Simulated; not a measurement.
# Single-point calculation of Al₁₈Ga (part 2 of 3)

Al₁₈Ga (slab, 19 atoms in the cell); DFT PBE, scalar-relativistic, plane waves, PAW, PAW set soft_1, spin-polarised; cutoff 420 eV, 5×3×1 k-mesh, Gaussian smearing of 0.1 eV, collinear spins. The structure derives from a Materials Project entry.

Geometry of the input (Å; fractional positions):
```
5.7071  0.0000  0.0000
-1.4268  9.7015  0.0000
0.0000  0.0000  21.7904
Al 0.2662  0.0649  0.1836
Al 0.7662  0.0649  0.1836
Al 0.3355  0.3419  0.2293
Al 0.8355  0.3419  0.2293
Al 0.1493  0.5973  0.2384
Al 0.6493  0.5973  0.2384
Al 0.4632  0.8527  0.2475
Al 0.9632  0.8527  0.2475
Al 0.0320  0.1277  0.2937
Al 0.5320  0.1277  0.2937
Al 0.0998  0.4042  0.3453
Al 0.5998  0.4042  0.3453
Al 0.4144  0.6597  0.3524
Al 0.9144  0.6597  0.3524
Al 0.2263  0.9111  0.3608
Al 0.7263  0.9111  0.3608
Al 0.2962  0.1814  0.4034
Al 0.7962  0.1814  0.4034
Ga 0.4212  0.4314  0.5636
```

Output, continued
```
SCF iter   1: F=—  HF=-13455.040959 eV  |F-HF|=—  |Δ(HF+E_count)|=         —  Δρ=1.58e-2 (↑1.58e-2 ↓1.47e-2)  dr2=2.51e1  dr2_m=1.96e0  M=0.002 μB ∫|m|=0.029 μB  β_m=0.30  ethr=3.10e-3  p=-0.000 e·Å  D=-5.51e-7 V/Å  ΔV_dip=0.00 eV  dr2_dipole=2.26e0  V_vac-E_F(+/−)=5.99/5.99 eV  ⟨swp⟩=8.0  Hψ=4656  notcnv=0  defer=2
efield: sawtooth ramp at fractional position 0.8536 (placed from the atoms, in the widest stretch of the axis that holds none; the zero of the levels goes with the place), width 0.0400; the density the first Hamiltonian is built on has a dipole p = -0.000 e·Å; the dipole correction subtracts the counter field D = -5.51e-7 V/Å, which shifts the + side's vacuum level by +0.00 eV against the − side's; the planar-averaged density in the ramp window peaks in size at 8.6e-7 e/Å³
preconditioner: auto → LDOS  [metal: Δε(μ)=0.032 eV  Ē_g=6.058 eV  σ=0.100 eV  W_gap=0.18  n_scr=106 (ndim 8)  ℏωp=8.1 eV  f_vac=0.518  D(μ)=11.46/eV (n_scr^D=40)]
spin=Collinear: LDOS preconditioning applied to the charge; magnetization (m = ρ↑ − ρ↓) channel mixes plain (no charge-response kernel on spin).
SCF iter   2: F=—  HF=-13451.031012 eV  |F-HF|=—  |Δ(HF+E_count)|=    4.01e0  Δρ=1.08e-2 (↑1.08e-2 ↓1.04e-2)  dr2=9.79e0  dr2_m=9.73e-1  M=0.020 μB ∫|m|=0.036 μB  β_m=0.30  ethr=3.10e-3  p=0.684 e·Å  D=1.03e-1 V/Å  ΔV_dip=-2.24 eV  dr2_dipole=5.30e-1  V_vac-E_F(+/−)=3.25/5.49 eV  ⟨swp⟩=3.8  Hψ=1625  notcnv=0  defer=155  κ⁻¹=1.0e0(r=1)
SCF iter   3: F=—  HF=-13463.640805 eV  |F-HF|=—  |Δ(HF+E_count)|=    1.26e1  Δρ=1.64e-2 (↑1.29e-2 ↓1.64e-2)  dr2=1.81e2  dr2_m=4.78e-1  M=0.002 μB ∫|m|=0.057 μB  β_m=0.30  ethr=3.10e-3  p=1.582 e·Å  D=2.37e-1 V/Å  ΔV_dip=-5.17 eV  dr2_dipole=9.19e1  V_vac-E_F(+/−)=0.29/5.46 eV  ⟨swp⟩=14.6  Hψ=4988  notcnv=0  defer=159  κ⁻¹=3.5e-3(r=2)
SCF iter   4: F=—  HF=-13467.421807 eV  |F-HF|=—  |Δ(HF+E_count)|=    3.78e0  Δρ=1.58e-2 (↑1.32e-2 ↓1.58e-2)  dr2=2.15e2  dr2_m=2.35e-1  M=0.010 μB ∫|m|=0.036 μB  β_m=0.30  ethr=3.10e-3  p=1.738 e·Å  D=2.61e-1 V/Å  ΔV_dip=-5.68 eV  dr2_dipole=1.19e2  V_vac-E_F(+/−)=-0.25/5.43 eV  ⟨swp⟩=5.4  Hψ=1615  notcnv=0  defer=173  κ⁻¹=2.3e-3(r=3)
SCF iter   5: F=—  HF=-13467.069231 eV  |F-HF|=—  |Δ(HF+E_count)|=   3.53e-1  Δρ=1.50e-2 (↑1.32e-2 ↓1.50e-2)  dr2=2.07e2  dr2_m=1.16e-1  M=0.012 μB ∫|m|=0.032 μB  β_m=0.30  ethr=3.10e-3  p=1.753 e·Å  D=2.63e-1 V/Å  ΔV_dip=-5.73 eV  dr2_dipole=1.12e2  V_vac-E_F(+/−)=-0.23/5.49 eV  ⟨swp⟩=2.6  Hψ=923  notcnv=0  defer=166  κ⁻¹=2.0e-5(r=4)
SCF iter   6: F=—  HF=-13463.240594 eV  |F-HF|=—  |Δ(HF+E_count)|=    3.83e0  Δρ=1.40e-2 (↑1.27e-2 ↓1.40e-2)  dr2=1.83e2  dr2_m=5.71e-2  M=-0.000 μB ∫|m|=0.016 μB  β_m=0.30  ethr=3.10e-3  p=1.393 e·Å  D=2.09e-1 V/Å  ΔV_dip=-4.55 eV  dr2_dipole=8.92e1  V_vac-E_F(+/−)=0.48/5.04 eV  ⟨swp⟩=5.4  Hψ=1362  notcnv=0  defer=180  κ⁻¹=6.4e-6(r=5)
SCF iter   7: F=—  HF=-13460.566949 eV  |F-HF|=—  |Δ(HF+E_count)|=    2.67e0  Δρ=1.35e-2 (↑1.26e-2 ↓1.35e-2)  dr2=1.76e2  dr2_m=2.82e-2  M=-0.000 μB ∫|m|=0.012 μB  β_m=0.30  ethr=3.10e-3  p=1.157 e·Å  D=1.74e-1 V/Å  ΔV_dip=-3.78 eV  dr2_dipole=8.37e1  V_vac-E_F(+/−)=1.07/4.87 eV  ⟨swp⟩=3.9  Hψ=1283  notcnv=0  defer=165  κ⁻¹=4.4e-6(r=6)
SCF iter   8: F=—  HF=-13459.665326 eV  |F-HF|=—  |Δ(HF+E_count)|=   9.02e-1  Δρ=1.33e-2 (↑1.27e-2 ↓1.33e-2)  dr2=1.73e2  dr2_m=1.40e-2  M=-0.000 μB ∫|m|=0.009 μB  β_m=0.30  ethr=3.10e-3  p=1.087 e·Å  D=1.63e-1 V/Å  ΔV_dip=-3.55 eV  dr2_dipole=8.19e1  V_vac-E_F(+/−)=1.30/4.86 eV  ⟨swp⟩=1.5  Hψ=764  notcnv=0  defer=159  κ⁻¹=1.5e-6(r=7)
SCF iter   9: F=—  HF=-13453.833014 eV  |F-HF|=—  |Δ(HF+E_count)|=    5.83e0  Δρ=1.23e-2 (↑1.18e-2 ↓1.23e-2)  dr2=1.49e2  dr2_m=6.98e-3  M=0.003 μB ∫|m|=0.008 μB  β_m=0.30  ethr=3.10e-3  p=0.607 e·Å  D=9.10e-2 V/Å  ΔV_dip=-1.98 eV  dr2_dipole=6.76e1  V_vac-E_F(+/−)=2.79/4.79 eV  ⟨swp⟩=3.7  Hψ=1431  notcnv=0  defer=178  κ⁻¹=1.5e-6(r=8)
SCF iter  10: F=—  HF=-13451.154771 eV  |F-HF|=—  |Δ(HF+E_count)|=    2.68e0  Δρ=9.24e-3 (↑8.96e-3 ↓9.24e-3)  dr2=8.38e1  dr2_m=3.39e-3  M=0.010 μB ∫|m|=0.014 μB  β_m=0.30  ethr=3.10e-3  p=0.362 e·Å  D=5.42e-2 V/Å  ΔV_dip=-1.18 eV  dr2_dipole=3.68e1  V_vac-E_F(+/−)=3.36/4.57 eV  ⟨swp⟩=3.7  Hψ=1123  notcnv=0  defer=172  κ⁻¹=1.6e-6(r=8)
SCF iter  11: F=—  HF=-13449.489784 eV  |F-HF|=—  |Δ(HF+E_count)|=    1.66e0  Δρ=2.67e-3 (↑2.67e-3 ↓2.65e-3)  dr2=2.20e0  dr2_m=1.75e-3  M=0.000 μB ∫|m|=0.008 μB  β_m=0.30  ethr=3.10e-3  p=-0.184 e·Å  D=-2.76e-2 V/Å  ΔV_dip=0.60 eV  dr2_dipole=1.14e0  V_vac-E_F(+/−)=4.62/4.04 eV  ⟨swp⟩=5.4  Hψ=1255  notcnv=0  defer=169  κ⁻¹=2.5e-6(r=8)
SCF iter  12: F=—  HF=-13450.096268 eV  |F-HF|=—  |Δ(HF+E_count)|=   6.06e-1  Δρ=5.03e-3 (↑4.96e-3 ↓5.03e-3)  dr2=2.41e1  dr2_m=8.22e-4  M=0.023 μB ∫|m|=0.025 μB  β_m=1.00  ethr=3.10e-3  p=0.207 e·Å  D=3.10e-2 V/Å  ΔV_dip=-0.68 eV  dr2_dipole=9.74e0  V_vac-E_F(+/−)=3.61/4.31 eV  ⟨swp⟩=3.5  Hψ=1561  notcnv=0  defer=160  κ⁻¹=1.6e-6(r=8)
SCF iter  13: F=—  HF=-13449.850771 eV  |F-HF|=—  |Δ(HF+E_count)|=   2.45e-1  Δρ=3.67e-3 (↑3.67e-3 ↓3.51e-3)  dr2=1.19e1  dr2_m=1.34e-4  M=0.070 μB ∫|m|=0.071 μB  β_m=1.00  ethr=3.10e-3  p=0.142 e·Å  D=2.13e-2 V/Å  ΔV_dip=-0.46 eV  dr2_dipole=4.50e0  V_vac-E_F(+/−)=3.83/4.31 eV  ⟨swp⟩=1.0  Hψ=864  notcnv=0  defer=159  κ⁻¹=3.9e-6(r=8)
SCF iter  14: F=—  HF=-13451.341895 eV  |F-HF|=—  |Δ(HF+E_count)|=    1.49e0  Δρ=9.07e-3 (↑9.07e-3 ↓8.57e-3)  dr2=7.91e1  dr2_m=9.01e-4  M=0.173 μB ∫|m|=0.178 μB  β_m=1.00  ethr=3.10e-3  p=0.385 e·Å  D=5.77e-2 V/Å  ΔV_dip=-1.26 eV  dr2_dipole=3.54e1  V_vac-E_F(+/−)=3.46/4.73 eV  ⟨swp⟩=2.0  Hψ=865  notcnv=0  defer=159  κ⁻¹=3.4e-6(r=8)
SCF iter  15: F=—  HF=-13451.863642 eV  |F-HF|=—  |Δ(HF+E_count)|=   5.22e-1  Δρ=9.97e-3 (↑9.97e-3 ↓9.52e-3)  dr2=9.56e1  dr2_m=8.56e-4  M=0.215 μB ∫|m|=0.222 μB  β_m=1.00  ethr=3.10e-3  p=0.476 e·Å  D=7.14e-2 V/Å  ΔV_dip=-1.55 eV  dr2_dipole=4.34e1  V_vac-E_F(+/−)=3.27/4.83 eV  ⟨swp⟩=1.4  Hψ=871  notcnv=0  defer=157  κ⁻¹=4.4e-6(r=8)
SCF iter  16: F=—  HF=-13451.982247 eV  |F-HF|=—  |Δ(HF+E_count)|=   1.19e-1  Δρ=1.01e-2 (↑1.01e-2 ↓9.68e-3)  dr2=9.87e1  dr2_m=9.46e-4  M=0.239 μB ∫|m|=0.249 μB  β_m=1.00  ethr=3.10e-3  p=0.503 e·Å  D=7.55e-2 V/Å  ΔV_dip=-1.65 eV  dr2_dipole=4.52e1  V_vac-E_F(+/−)=3.25/4.90 eV  ⟨swp⟩=1.1  Hψ=700  notcnv=0  defer=157  κ⁻¹=4.8e-6(r=8)
SCF iter  17: F=—  HF=-13452.641177 eV  |F-HF|=—  |Δ(HF+E_count)|=   6.59e-1  Δρ=1.12e-2 (↑1.12e-2 ↓1.08e-2)  dr2=1.21e2  dr2_m=6.83e-4  M=0.216 μB ∫|m|=0.229 μB  β_m=1.00  ethr=3.10e-3  p=0.520 e·Å  D=7.79e-2 V/Å  ΔV_dip=-1.70 eV  dr2_dipole=5.47e1  V_vac-E_F(+/−)=3.17/4.88 eV  ⟨swp⟩=1.2  Hψ=685  notcnv=0  defer=157  κ⁻¹=3.1e-6(r=8)
SCF iter  18: F=—  HF=-13449.721385 eV  |F-HF|=—  |Δ(HF+E_count)|=    2.92e0  Δρ=9.98e-4 (↑9.75e-4 ↓9.98e-4)  dr2=4.24e-1  dr2_m=3.20e-4  M=0.144 μB ∫|m|=0.148 μB  β_m=1.20  ethr=3.10e-3  p=0.072 e·Å  D=1.08e-2 V/Å  ΔV_dip=-0.24 eV  dr2_dipole=2.48e-1  V_vac-E_F(+/−)=3.94/4.19 eV  ⟨swp⟩=3.5  Hψ=1581  notcnv=0  defer=158
Mixer restart at iter 18: flushing history
spin-set hold released at iteration 18 (site moments' squared step at or under half its running peak, from the soft ceiling on): the magnetisation degrees of freedom join the quasi-Newton model from the next iteration; the mixer history was flushed
SCF iter  19: F=—  HF=-13449.725118 eV  |F-HF|=—  |Δ(HF+E_count)|=   3.73e-3  Δρ=9.14e-4 (↑9.14e-4 ↓7.23e-4)  dr2=1.11e-1  dr2_m=1.37e-3  M=0.298 μB ∫|m|=0.306 μB  β_m=0.65  ethr=6.33e-4  p=0.157 e·Å  D=2.36e-2 V/Å  ΔV_dip=-0.51 eV  dr2_dipole=3.86e-2  V_vac-E_F(+/−)=3.67/4.19 eV  ⟨swp⟩=4.2  Hψ=1601  notcnv=0  defer=143
density mixer auto → msr1: a metal under ldos (density of states about μ 1.12 of a free-electron gas's, 106 screened modes)
SCF iter  20: F=—  HF=-13449.766980 eV  |F-HF|=—  |Δ(HF+E_count)|=   4.19e-2  Δρ=9.67e-4 (↑9.67e-4 ↓3.47e-4)  dr2=1.06e-1  dr2_m=3.05e-3  M=0.612 μB ∫|m|=0.626 μB  β_m=0.82  ethr=1.65e-4  p=0.317 e·Å  D=4.75e-2 V/Å  ΔV_dip=-1.04 eV  dr2_dipole=1.94e-2  V_vac-E_F(+/−)=3.14/4.18 eV  ⟨swp⟩=2.3  Hψ=1232  notcnv=0  defer=143
SCF iter  21: F=—  HF=-13449.804571 eV  |F-HF|=—  |Δ(HF+E_count)|=   3.76e-2  Δρ=1.37e-3 (↑1.37e-3 ↓3.37e-4)  dr2=4.78e-1  dr2_m=4.06e-3  M=0.942 μB ∫|m|=0.969 μB  β_m=0.62  ethr=1.58e-4  p=0.370 e·Å  D=5.55e-2 V/Å  ΔV_dip=-1.21 eV  dr2_dipole=1.88e-1  V_vac-E_F(+/−)=2.98/4.19 eV  ⟨swp⟩=2.0  Hψ=1121  notcnv=0  defer=142  recentre
SCF iter  22: F=—  HF=-13449.803004 eV  |F-HF|=—  |Δ(HF+E_count)|=   1.57e-3  Δρ=1.12e-3 (↑1.12e-3 ↓5.44e-4)  dr2=5.45e-1  dr2_m=1.20e-3  M=1.058 μB ∫|m|=1.105 μB  β_m=0.69  ethr=1.58e-4  p=0.357 e·Å  D=5.35e-2 V/Å  ΔV_dip=-1.17 eV  dr2_dipole=2.19e-1  V_vac-E_F(+/−)=3.02/4.19 eV  ⟨swp⟩=2.1  Hψ=1218  notcnv=0  defer=142
SCF iter  23: F=—  HF=-13449.750993 eV  |F-HF|=—  |Δ(HF+E_count)|=   5.20e-2  Δρ=8.84e-4 (↑7.15e-4 ↓8.84e-4)  dr2=8.73e-2  dr2_m=4.69e-3  M=0.958 μB ∫|m|=1.036 μB  β_m=0.74  ethr=1.58e-4  p=0.323 e·Å  D=4.85e-2 V/Å  ΔV_dip=-1.06 eV  dr2_dipole=2.85e-2  V_vac-E_F(+/−)=3.12/4.18 eV  ⟨swp⟩=3.2  Hψ=1376  notcnv=0  defer=145
SCF iter  24: F=—  HF=-13449.791878 eV  |F-HF|=—  |Δ(HF+E_count)|=   4.09e-2  Δρ=4.57e-4 (↑4.57e-4 ↓2.59e-4)  dr2=5.82e-2  dr2_m=1.57e-4  M=0.843 μB ∫|m|=0.888 μB  β_m=0.64  ethr=1.30e-4  p=0.370 e·Å  D=5.54e-2 V/Å  ΔV_dip=-1.21 eV  dr2_dipole=2.01e-2  V_vac-E_F(+/−)=2.96/4.16 eV  ⟨swp⟩=2.8  Hψ=1400  notcnv=0  defer=145
SCF iter  25: F=—  HF=-13449.791125 eV  |F-HF|=—  |Δ(HF+E_count)|=   7.52e-4  Δρ=3.60e-4 (↑3.60e-4 ↓1.68e-4)  dr2=4.22e-2  dr2_m=1.58e-4  M=0.807 μB ∫|m|=0.847 μB  β_m=0.82  ethr=8.69e-5  p=0.385 e·Å  D=5.77e-2 V/Å  ΔV_dip=-1.26 eV  dr2_dipole=1.63e-2  V_vac-E_F(+/−)=2.90/4.16 eV  ⟨swp⟩=1.3  Hψ=802  notcnv=0  defer=144
SCF iter  26: F=—  HF=-13449.789241 eV  |F-HF|=—  |Δ(HF+E_count)|=   1.88e-3  Δρ=1.12e-4 (↑1.12e-4 ↓4.32e-5)  dr2=1.13e-3  dr2_m=3.01e-5  M=0.739 μB ∫|m|=0.780 μB  β_m=0.87  ethr=6.30e-5  p=0.392 e·Å  D=5.89e-2 V/Å  ΔV_dip=-1.28 eV  dr2_dipole=4.01e-4  V_vac-E_F(+/−)=2.86/4.14 eV  ⟨swp⟩=1.8  Hψ=724  notcnv=0  defer=144
SCF iter  27: F=—  HF=-13449.789440 eV  |F-HF|=—  |Δ(HF+E_count)|=   1.99e-4  Δρ=2.81e-5 (↑2.81e-5 ↓1.72e-5)  dr2=7.32e-5  dr2_m=3.31e-6  M=0.738 μB ∫|m|=0.781 μB  β_m=0.94  ethr=1.68e-6  p=0.387 e·Å  D=5.81e-2 V/Å  ΔV_dip=-1.27 eV  dr2_dipole=1.25e-5  V_vac-E_F(+/−)=2.88/4.14 eV  ⟨swp⟩=2.2  Hψ=1135  notcnv=0  defer=144
SCF iter  28: F=—  HF=-13449.789479 eV  |F-HF|=—  |Δ(HF+E_count)|=   3.92e-5  Δρ=1.05e-5 (↑1.05e-5 ↓8.32e-6)  dr2=1.12e-5  dr2_m=2.35e-7  M=0.739 μB ∫|m|=0.783 μB  β_m=0.90  ethr=1.09e-7  p=0.388 e·Å  D=5.81e-2 V/Å  ΔV_dip=-1.27 eV  dr2_dipole=9.41e-7  V_vac-E_F(+/−)=2.88/4.14 eV  ⟨swp⟩=2.3  Hψ=1316  notcnv=0  defer=144
SCF iter  29: F=—  HF=-13449.789483 eV  |F-HF|=—  |Δ(HF+E_count)|=   4.07e-6  Δρ=4.51e-6 (↑4.51e-6 ↓3.29e-6)  dr2=1.75e-6  dr2_m=6.56e-8  M=0.739 μB ∫|m|=0.783 μB  β_m=0.92  ethr=1.67e-8  p=0.388 e·Å  D=5.82e-2 V/Å  ΔV_dip=-1.27 eV  dr2_dipole=3.49e-7  V_vac-E_F(+/−)=2.88/4.14 eV  ⟨swp⟩=2.3  Hψ=1289  notcnv=0  defer=144
SCF iter  30: F=—  HF=-13449.789484 eV  |F-HF|=—  |Δ(HF+E_count)|=   1.09e-6  Δρ=2.08e-6 (↑2.08e-6 ↓1.02e-6)  dr2=3.06e-7  dr2_m=1.00e-8  M=0.739 μB ∫|m|=0.783 μB  β_m=0.96  ethr=2.62e-9  p=0.388 e·Å  D=5.82e-2 V/Å  ΔV_dip=-1.27 eV  dr2_dipole=3.90e-8  V_vac-E_F(+/−)=2.88/4.14 eV  ⟨swp⟩=2.2  Hψ=1263  notcnv=0  defer=144
SCF iter  31: F=—  HF=-13449.789484 eV  |F-HF|=—  |Δ(HF+E_count)|=   1.27e-7  Δρ=1.17e-6 (↑1.17e-6 ↓5.23e-7)  dr2=7.49e-8  dr2_m=3.19e-9  M=0.740 μB ∫|m|=0.783 μB  β_m=0.98  ethr=1.49e-10  p=0.388 e·Å  D=5.82e-2 V/Å  ΔV_dip=-1.27 eV  dr2_dipole=2.81e-11  V_vac-E_F(+/−)=2.88/4.14 eV  ⟨swp⟩=24.5  Hψ=7043  notcnv=0
SCF iter  32: F=—  HF=-13449.789484 eV  |F-HF|=—  |Δ(HF+E_count)|=   6.27e-8  Δρ=8.40e-7 (↑8.40e-7 ↓3.26e-7)  dr2=1.09e-7  dr2_m=1.69e-9  M=0.740 μB ∫|m|=0.783 μB  β_m=0.99  ethr=1.12e-10  p=0.388 e·Å  D=5.82e-2 V/Å  ΔV_dip=-1.27 eV  dr2_dipole=3.40e-8  V_vac-E_F(+/−)=2.88/4.14 eV  ⟨swp⟩=5.9  Hψ=2651  notcnv=0
SCF iter  33: F=—  HF=-13449.789484 eV  |F-HF|=—  |Δ(HF+E_count)|=   2.11e-8  Δρ=5.29e-7 (↑5.29e-7 ↓3.50e-7)  dr2=2.41e-8  dr2_m=4.08e-10  M=0.740 μB ∫|m|=0.783 μB  β_m=0.84  ethr=1.12e-10  p=0.388 e·Å  D=5.82e-2 V/Å  ΔV_dip=-1.27 eV  dr2_dipole=7.64e-9  V_vac-E_F(+/−)=2.88/4.14 eV  ⟨swp⟩=3.8  Hψ=2694  notcnv=0
SCF iter  34: F=—  HF=-13449.789484 eV  |F-HF|=—  |Δ(HF+E_count)|=  5.55e-10  Δρ=3.19e-7 (↑2.93e-7 ↓3.19e-7)  dr2=2.39e-9  dr2_m=3.02e-10  M=0.740 μB ∫|m|=0.783 μB  β_m=0.74  ethr=3.59e-11  p=0.388 e·Å  D=5.82e-2 V/Å  ΔV_dip=-1.27 eV  dr2_dipole=1.28e-10  V_vac-E_F(+/−)=2.88/4.14 eV  ⟨swp⟩=4.4  Hψ=2196  notcnv=0
SCF iter  35: F=—  HF=-13449.789484 eV  |F-HF|=—  |Δ(HF+E_count)|=  9.22e-10  Δρ=1.46e-7 (↑1.46e-7 ↓6.79e-8)  dr2=1.83e-9  dr2_m=1.01e-10  M=0.740 μB ∫|m|=0.783 μB  β_m=0.87  ethr=3.56e-12  p=0.388 e·Å  D=5.82e-2 V/Å  ΔV_dip=-1.27 eV  dr2_dipole=8.35e-10  V_vac-E_F(+/−)=2.88/4.14 eV  ⟨swp⟩=3.8  Hψ=1895  notcnv=0
SCF iter  36: F=-13449.789484 eV  HF=-13449.789484 eV  |F-HF|=4.62e-10  |Δ(HF+E_count)|=  5.58e-10  Δρ=7.24e-8 (↑7.24e-8 ↓3.91e-8)  dr2=4.92e-10  dr2_m=2.37e-11  M=0.740 μB ∫|m|=0.783 μB  ethr=2.73e-12  p=0.388 e·Å  D=5.82e-2 V/Å  ΔV_dip=-1.27 eV  dr2_dipole=2.32e-10  V_vac-E_F(+/−)=2.88/4.14 eV  ⟨swp⟩=3.7  Hψ=1657  notcnv=0
SCF 1 converged in 36 iterations: F = -13449.789484 eV  dr2 = 4.92e-10
  greatest PAW one-centre occupation: 0.995 electrons in one spin orbital (limit 2), on the Ga atom at site 18 (counted from 0), in its partial waves of l = 2
```

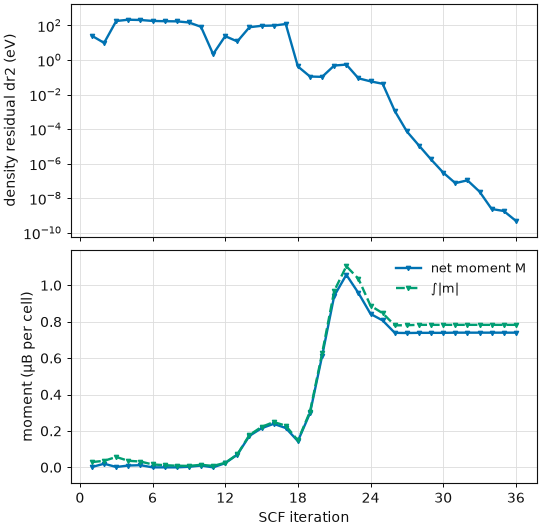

**Figure 1.** Convergence of the self-consistent field: density residual dr2 and magnetic moment against the SCF iteration. The residual falls unevenly and jumps up by a factor of two or more 4 times on the way down. The net moment goes from 0.0 to 0.7 μB per cell.

```
SCF converged after 36 iterations
Magnetization: 0.7397 μB (33.8698 up, 33.1302 down)
Absolute magnetization: 0.7878 μB (∫|ρ↑−ρ↓|, with the PAW one-centre terms)
Spin contamination: 0.1613 ħ² per cell (⟨S²⟩ above its minimum at these occupations)
```

Run time: a run of the PBE single point behind this (19 atoms in its input) took 6.9 min of wall time on one thread of Arm Neoverse V2, with a peak memory of 1.6 GiB. Launch command: `dft run input.yaml --threads 1 --pin off --max-ram 3072MiB --backend cpu --events-out ev --progress --plain --runs-dir out`. The host was shared, so the time is rough. The program was a development build.
